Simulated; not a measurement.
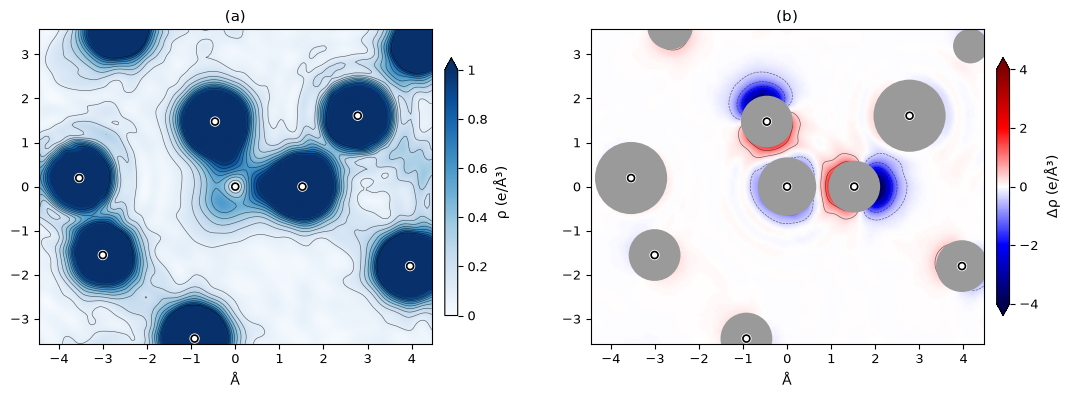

A point defect in Ga2O3, in a 40-site supercell (relaxed): (a) valence pseudo-density and (b) its difference from the perfect crystal, on a plane through the defect site (centre) and two of its neighbours; periodic copies of the defect may show near the edges. Circles mark nuclei; grey discs cover the cores in (b).

Host space group C2/m; k mesh 2×2×1, Gaussian smearing of 0.05 eV; spin-polarised. Periodic copies of the defect are only 6.1 Å apart, so its states may overlap. The defect started at one place with small seeded moments; other sites and spin states weren't tried.

Theory: DFT PBE, scalar-relativistic, plane waves, PAW.

Question: Which defect is it: interstitial Li, B on a gallium site or interstitial H?

Answer: B on a gallium site: the site holds an atom whose density differs from that of its host twins. Counted by group, the number of valence electrons is unchanged (the map also holds the semicore shells that the PAW files keep).

Run times: 2.4 min (neutral defect) and 7.6 s (perfect supercell), on 4 threads of AMD EPYC 7R43 64-Core Processor (Zen 3), with other jobs on the host.
